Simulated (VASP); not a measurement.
**A series of single points on CeH₂**

System: CeH₂ (Fm-3m, 3 atoms in the cell).
Method: Kohn-Sham DFT of a periodic cell, PBE, VASP PAW PBE potentials, recommended, spin-polarised (VASP 6.6.1).

The 7 runs differ only in the geometry, by an even scaling of the cell at fixed fractional positions. The structure derives from an entry of the Crystallography Open Database.

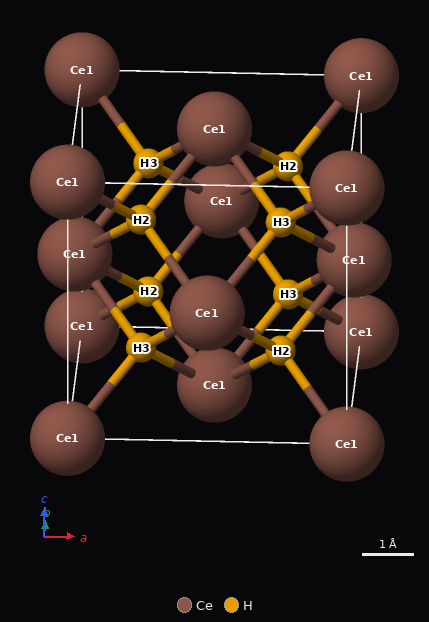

Figure 1. The structure of run 4 (ball-and-stick view of the cell 4 times as large as that of the calculation, set on its symmetry axes, seen at an oblique angle; atoms are numbered from 1 in the order of the input).

**INCAR of run 4**
```
ALGO = Normal
EDIFF = 1E-7
ENCUT = 520
GGA = PE
ISIF = 2
ISMEAR = -1
ISPIN = 2
LASPH = True
LCHARG = True
LELF = True
LMAXMIX = 6
LORBIT = 11
LREAL = False
LVHAR = True
LWAVE = False
MAGMOM = 1 0 0
NBANDS = 18
NELM = 100
PREC = Accurate
SIGMA = 0.05
```

**KPOINTS of run 4**
```
k-points
0
Gamma
  8 8 8
```

**POSCAR of run 4**
```
CeH2
1.0
    0.0000000000      2.7950000000      2.7950000000
    2.7950000000      0.0000000000      2.7950000000
    2.7950000000      2.7950000000      0.0000000000
Ce H
1 2
Direct
    0.0000000000      0.0000000000      0.0000000000
    0.7500000000      0.7500000000      0.7500000000
    0.2500000000      0.2500000000      0.2500000000
```

Command:
```bash
cat potpaw_PBE.64/Ce/POTCAR potpaw_PBE.64/H/POTCAR > POTCAR
mpirun -np 1 vasp_std > vasp.out
```

Run 5 has the same physical settings and fractional positions; its lattice vectors (Å) are:
```
   0.000000    2.813510    2.813510
   2.813510    0.000000    2.813510
   2.813510    2.813510    0.000000
```

**Results, with one run withheld**

```tsv
run	volume per atom (Å³)	free energy per atom, from the lowest run given (meV)	pressure (GPa)
1	13.683	0.00	−0.43
2	13.974	1.49	−1.72
3	14.265	5.01	−2.66
4	14.556	10.40	−3.64
5	14.848	?	?
6	15.139	25.83	−5.25
7	15.430	35.65	−5.92
```

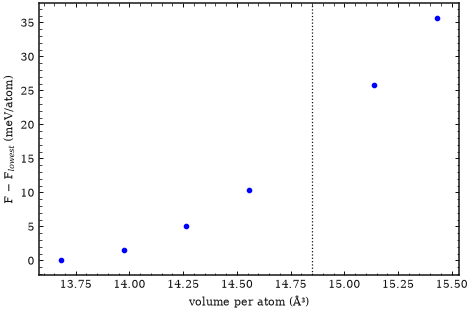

Figure 2. Free energy per atom of the runs given; the dotted line marks run 5.

Fit the runs given and predict run 5.

A cubic polynomial in V^(−2/3) (the Birch–Murnaghan form), fitted to the 6 runs given, misses them by at most 0.03 meV per atom. With x = V^(−2/3) − 0.16828 Å⁻², it reads F = 8.9314 − 2572.9 x + 1.844e+05 x² + 4390 x³ (meV per atom). At run 5 it gives 17.39 meV per atom, and the run itself gives 17.38. The slope of the fit gives a pressure −dF/dV of −4.27 GPa there, and the run prints −4.48 GPa. The two needn't agree exactly: the fit is approximate, and the printed stress carries an error of its own. The fit has no minimum inside this range.

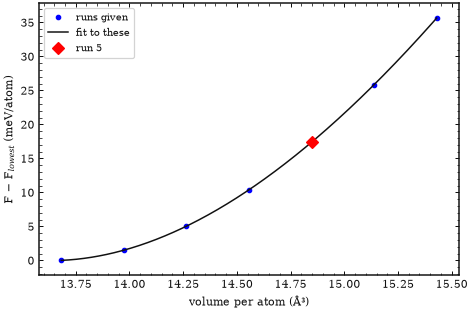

Figure 3. The fit and the withheld run.

**OSZICAR and lines of OUTCAR (run 5)**
```
N       E                     dE             d eps       ncg     rms          rms(c)
DAV:   1     0.104022243432E+03    0.10402E+03   -0.54245E+03  2128   0.847E+02
DAV:   2    -0.179316076153E+01   -0.10582E+03   -0.85258E+02  2460   0.150E+02
DAV:   3    -0.146771505722E+02   -0.12884E+02   -0.12471E+02  2400   0.719E+01
DAV:   4    -0.150385027569E+02   -0.36135E+00   -0.35750E+00  3284   0.990E+00
DAV:   5    -0.150596098621E+02   -0.21107E-01   -0.21038E-01  3028   0.178E+00    0.859E+00
DAV:   6    -0.154460509917E+02   -0.38644E+00   -0.13165E+01  2628   0.148E+01    0.131E+01
DAV:   7    -0.142910543702E+02    0.11550E+01   -0.30946E+00  2232   0.119E+01    0.353E+00
DAV:   8    -0.142178204267E+02    0.73234E-01   -0.18687E-01  2424   0.214E+00    0.166E+00
DAV:   9    -0.142136168832E+02    0.42035E-02   -0.48215E-02  3052   0.121E+00    0.696E-01
DAV:  10    -0.142134201935E+02    0.19669E-03   -0.52817E-03  3294   0.391E-01    0.333E-01
DAV:  11    -0.142141581442E+02   -0.73795E-03   -0.17219E-03  2486   0.289E-01    0.230E-01
DAV:  12    -0.142139750455E+02    0.18310E-03   -0.39011E-04  3602   0.127E-01    0.145E-01
DAV:  13    -0.142138358977E+02    0.13915E-03   -0.64781E-05  3252   0.490E-02    0.150E-02
DAV:  14    -0.142138374913E+02   -0.15936E-05   -0.11356E-05  2946   0.243E-02    0.739E-03
DAV:  15    -0.142138388055E+02   -0.13142E-05   -0.20726E-06  2884   0.103E-02    0.118E-02
DAV:  16    -0.142138383828E+02    0.42273E-06   -0.48593E-07  2680   0.588E-03    0.439E-03
DAV:  17    -0.142138382052E+02    0.17754E-06   -0.19668E-07  2228   0.341E-03    0.166E-03
DAV:  18    -0.142138382049E+02    0.31741E-09   -0.12340E-08  1160   0.947E-04
   1 F= -.14213838E+02 E0= -.14172579E+02  d E =-.825176E-01  mag=     1.0172
[... from OUTCAR:]
  free energy    TOTEN  =       -14.21383820 eV
  energy without entropy =      -14.13132061  energy(sigma->0) =      -14.17257941
 E-fermi :   5.2572     XC(G=0):  -9.6276     alpha+bet :-12.5465
  free  energy   TOTEN  =       -14.2138382049 eV
  energy  without entropy=      -14.1313206089  energy(sigma->0) =      -14.17257941
```

Wall times with 3 atoms in the input: PBE equation of state (6 runs), 95 s to 2.1 min each; PBE single point, 2.4 min. They ran on one MPI rank of Intel Xeon Platinum 8375C (Ice Lake). Each time covers all that its run computed. The hosts were shared with other jobs, which can slow a run.
